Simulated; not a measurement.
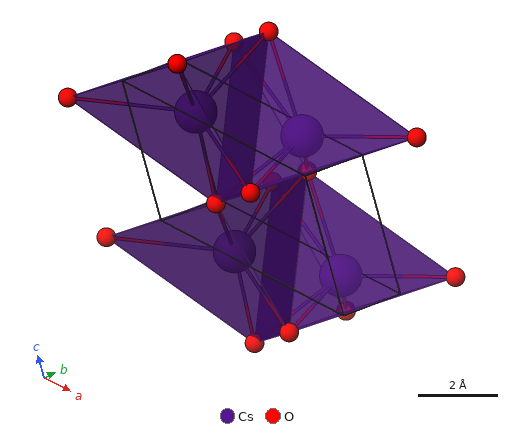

Structure drawing (polyhedral), viewed slightly off an axis. The parallelepiped is the simulation cell. Some atoms of the next cells are drawn as well.

Input used:
```yaml
crystal:
  lattice:
    - [-2.161, 3.215, 3.7585]
    - [2.161, -3.215, 3.7585]
    - [2.161, 3.215, -3.7585]
  atoms:
    - { symbol: Cs, position: [0.3098643076, 0.2578050757, -0.0520592318] }
    - { symbol: Cs, position: [0.75, 0.75, 0.0] }
    - { symbol: O, position: [0.62, 0.0, 0.62] }
    - { symbol: O, position: [0.38, 0.0, 0.38] }
basis:
  ecutwfc: 500
kpoints:
  mp_grid: { grid: [8, 8, 8] }
hamiltonian:
  xc: r2scan
scf:
  occupations: { method: gaussian, width: 0.05 }
output:
  forces: true
  stress: true
  eigenvalues: true
  write_density: true
  write_potential: true
  elf: true
  volumetric_format: npy
```
Run as:
```sh
dft run input.yaml --threads 1 --pin off --max-ram 2560MiB --backend cpu --events-out ev --progress --plain --runs-dir out
```

Theory: DFT r2SCAN, scalar-relativistic, plane waves, PAW. Numerical settings: plane-wave cutoff 500 eV, 8×8×8 k-mesh, Gaussian smearing of 0.05 eV, no spin polarisation.

### What does the calculation say: metal or gapped?

A semiconductor at this level, with a gap of 2.46 eV on the k-mesh (the true edges may lie between mesh points, so the gap can be somewhat smaller).

### Would the cell expand or shrink if it could?

The computed pressure is 3.3 GPa (compressed: it would expand). The stress isn't hydrostatic: its largest component is 5.8 GPa in size.

The model was built from a structure as deposited in the Crystallography Open Database. The cell was then strained or its atoms displaced on purpose. An electronic-structure calculation with the program was run on it.

At this level of theory the run's own cell isn't at rest (forces up to 2.6 eV/Å), so its distances can differ from those at equilibrium, the more so the softer the solid.

Time and hardware: the r2SCAN single point behind this (4 atoms in its input) took 93 s of wall time on one thread of Arm Neoverse V1, with a peak memory of 0.73 GiB. The host was shared, so the time is rough. The program was a development build.
